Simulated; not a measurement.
Structure data:

```yaml
crystal:
  lattice:
    - [4.01556, 0.00000, 0.00000]
    - [0.00000, 4.01556, 0.00000]
    - [0.00000, 0.00000, 4.01556]
  atoms:
    - { symbol: Al, position: [0.00000, 0.00000, 0.00000] }
    - { symbol: Al, position: [0.00000, 0.50000, 0.50000] }
    - { symbol: Al, position: [0.50000, 0.00000, 0.50000] }
    - { symbol: Al, position: [0.50000, 0.50000, 0.00000] }
```

**Before looking at a picture, describe the arrangement of atoms.**

The element is aluminium. Space group: Fm-3m (No. 225). Lattice: face-centred cubic. The structure is of the kind named face-centred cubic (Cu type). The cell holds four atoms. The Al atoms are each bonded to twelve Al in a cuboctahedral arrangement at 2.84 Å. The bonds build a three-dimensional framework.

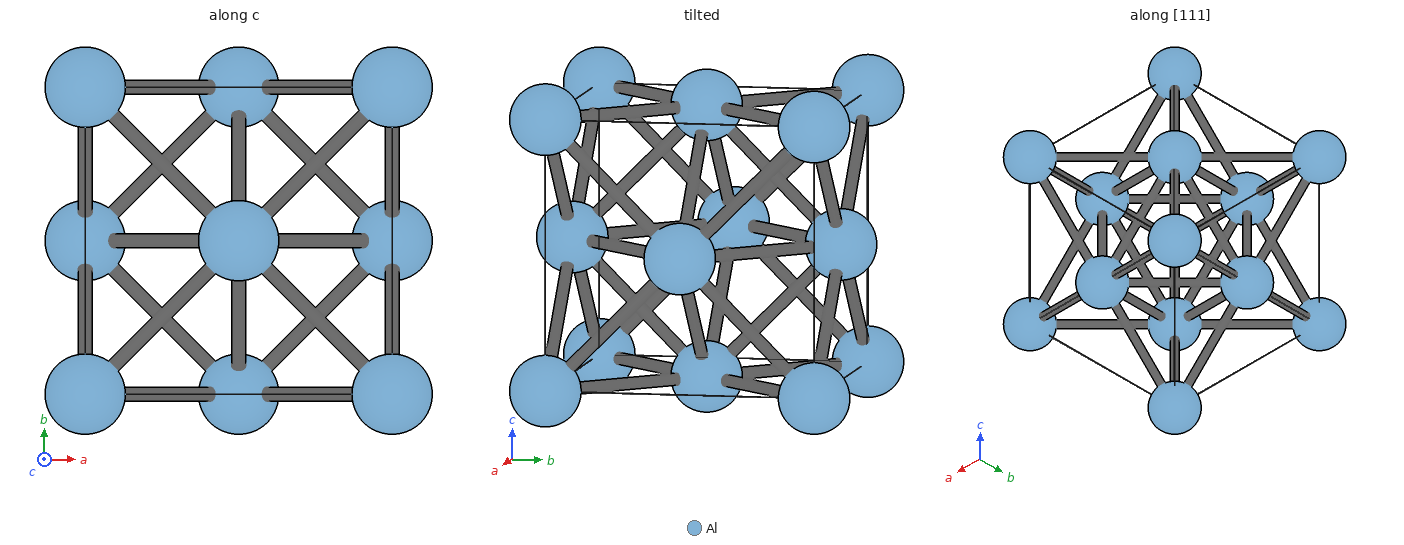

The crystal in a ball-and-stick representation, seen along the c axis, slightly off an axis and along [111]. The frame is the conventional unit cell; atoms at its boundary are shown with their periodic copies. Colours: aluminium light blue.

Starting structure: a structure based on an entry of the Crystallography Open Database. Earlier steps of the study may have refined or changed the cell and positions. It was run through an electronic-structure code as a DFT input.

A run of the PBEsol single point behind this took 2.8 s on one thread (processor not recorded). The program was a development build.
